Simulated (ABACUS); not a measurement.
WS2: geometry relaxation (part 5 of 5)

The same run, continued: WS2 (P-6m2, 3 atoms in the cell); Kohn-Sham DFT of a periodic cell, PBE, PseudoDojo NC SR 0.4.1 PBE standard, no spin polarisation (ABACUS 3.10.1); cutoff 1360.57 eV, 9×9×2 k-mesh, fermi-dirac of 0.05 eV. The structure derives from a Materials Project entry. The settings are looser than a standard set-up, so the numbers are not reference values.

Geometry of the input (Å; fractional positions):
```
3.1835  0.0000  0.0000
-1.5918  2.7570  0.0000
0.0000  0.0000  16.9506
W  0.0000  0.0000  0.0000
S  0.3333  0.6667  0.0920
S  0.3333  0.6667  0.9080
```

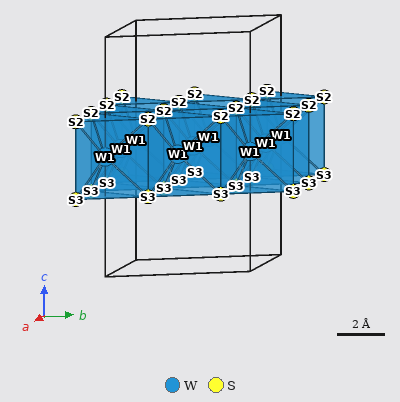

*The geometry at step 4 of the log (polyhedral view of the 2 × 2 repeat of the cell, with the vacuum cut short, seen slightly off an axis; polyhedra are completed across the faces of the cell; atoms are numbered from 1 in the order of the input).*

File mulliken.txt, continued
```
SUM OVER M+Zeta+L                                     6.2012

Total Charge on atom:                  S              6.2012


2                              Zeta of S              Spin 1
s                                      0              1.9610
SUM OVER M+Zeta                                       1.9610

pz                                     0              1.4595
px                                     0              1.4237
py                                     0              1.3571
SUM OVER M                                            4.2403
SUM OVER M+Zeta                                       4.2403

SUM OVER M+Zeta+L                                     6.2012

Total Charge on atom:                  S              6.2012
```

Trajectory as extended XYZ (Å, eV, eV/Å), 9 frames, from step=0 to step=8
```
3
Lattice="3.1835 0.0000 0.0000 -1.5918 2.7570 0.0000 0.0000 0.0000 16.9506" Properties=species:S:1:pos:R:3:forces:R:3 step=0 energy=-2662.35832 pressure_GPa=7.59
W     0.0000    0.0000    0.0000    0.0000   0.0000   0.0000
S     0.0000    1.8380    1.5595    0.0000   0.0000   2.7413
S     0.0000    1.8380   15.3911    0.0000   0.0000  -2.7413
3
Lattice="3.5174 0.0000 0.0000 -1.7587 3.0461 -0.0000 0.0000 0.0000 19.3661" Properties=species:S:1:pos:R:3:forces:R:3 step=1 energy=-2660.84773 pressure_GPa=-7.98
W     0.0000    0.0000    0.0000    0.0000   0.0000   0.0000
S     0.0000    2.0308    1.9383    0.0000   0.0000  -3.5809
S     0.0000    2.0308   17.4278    0.0000   0.0000   3.5809
3
Lattice="3.2802 0.0000 0.0000 -1.6401 2.8407 -0.0000 0.0000 -0.0000 17.6501" Properties=species:S:1:pos:R:3:forces:R:3 step=2 energy=-2662.77322 pressure_GPa=-0.69
W     0.0000    0.0000    0.0000    0.0000   0.0000   0.0000
S     0.0000    1.8938    1.6778    0.0000   0.0000  -0.3766
S     0.0000    1.8938   15.9723    0.0000   0.0000   0.3766
3
Lattice="3.2802 -0.0000 0.0000 -1.6401 2.8407 -0.0000 0.0000 -0.0000 17.6501" Properties=species:S:1:pos:R:3:forces:R:3 step=3 energy=-2662.77322 pressure_GPa=-0.69
W     0.0000    0.0000    0.0000    0.0000   0.0000   0.0000
S     0.0000    1.8938    1.6778    0.0000   0.0000  -0.3766
S     0.0000    1.8938   15.9723    0.0000   0.0000   0.3766
3
Lattice="3.2802 -0.0000 0.0000 -1.6401 2.8407 -0.0000 -0.0000 -0.0000 17.6501" Properties=species:S:1:pos:R:3:forces:R:3 step=4 energy=-2662.77322 pressure_GPa=-0.69
W     0.0000    0.0000    0.0000    0.0000   0.0000   0.0000
S     0.0000    1.8938    1.6778    0.0000   0.0000  -0.3766
S     0.0000    1.8938   15.9723    0.0000   0.0000   0.3766
3
Lattice="3.2597 -0.0000 0.0000 -1.6298 2.8230 0.0000 -0.0000 -0.0000 17.3311" Properties=species:S:1:pos:R:3:forces:R:3 step=5 energy=-2662.76145 pressure_GPa=1.43
W     0.0000    0.0000    0.0000    0.0000   0.0000   0.0000
S     0.0000    1.8820    1.6316    0.0000   0.0000   0.5524
S     0.0000    1.8820   15.6995    0.0000   0.0000  -0.5524
3
Lattice="3.2721 -0.0000 0.0000 -1.6361 2.8338 0.0000 -0.0000 -0.0000 17.5247" Properties=species:S:1:pos:R:3:forces:R:3 step=6 energy=-2662.78128 pressure_GPa=0.09
W     0.0000    0.0000    0.0000    0.0000   0.0000   0.0000
S     0.0000    1.8892    1.6597    0.0000   0.0000  -0.0308
S     0.0000    1.8892   15.8649    0.0000   0.0000   0.0308
3
Lattice="3.2721 -0.0000 0.0000 -1.6360 2.8337 0.0000 -0.0000 -0.0000 17.5234" Properties=species:S:1:pos:R:3:forces:R:3 step=7 energy=-2662.78128 pressure_GPa=0.10
W     0.0000    0.0000    0.0000    0.0000   0.0000   0.0000
S     0.0000    1.8891    1.6596    0.0000   0.0000  -0.0271
S     0.0000    1.8891   15.8638    0.0000   0.0000   0.0271
3
Lattice="3.2796 -0.0000 -0.0000 -1.6398 2.8403 0.0000 -0.0000 0.0000 17.4947" Properties=species:S:1:pos:R:3:forces:R:3 step=8 energy=-2662.78188 pressure_GPa=0.01
W     0.0000    0.0000    0.0000    0.0000   0.0000   0.0000
S     0.0000    1.8935    1.6554    0.0000   0.0000  -0.0026
S     0.0000    1.8935   15.8393    0.0000   0.0000   0.0026
```

Summary

- outcome: converged
- space group (tolerance 0.01 Å): P-6m2 (187)
- electrons treated: 26
- free energy: −2662.7819 eV
- Fermi energy: −0.433 eV
- pressure: 0.01 GPa
- final volume: 162.96 Å³
- largest force (length of the vector) at the end: 0.003 eV/Å
- final cell: a = 3.280 Å, b = 3.280 Å, c = 17.495 Å, α = 90.00°, β = 90.00°, γ = 120.00°
- hardware: 4 threads of Intel Xeon (Granite Rapids), 16 GiB of memory available, shared host
- wall time: 27 s (CPU time 1.8 min)
- peak memory: 0.44 GiB

The settings depart from the standard set-up of this series, which can bear on the numbers. Points of doubt noted for this run: home made orbitals. Spin–orbit coupling is left out, which matters for W.
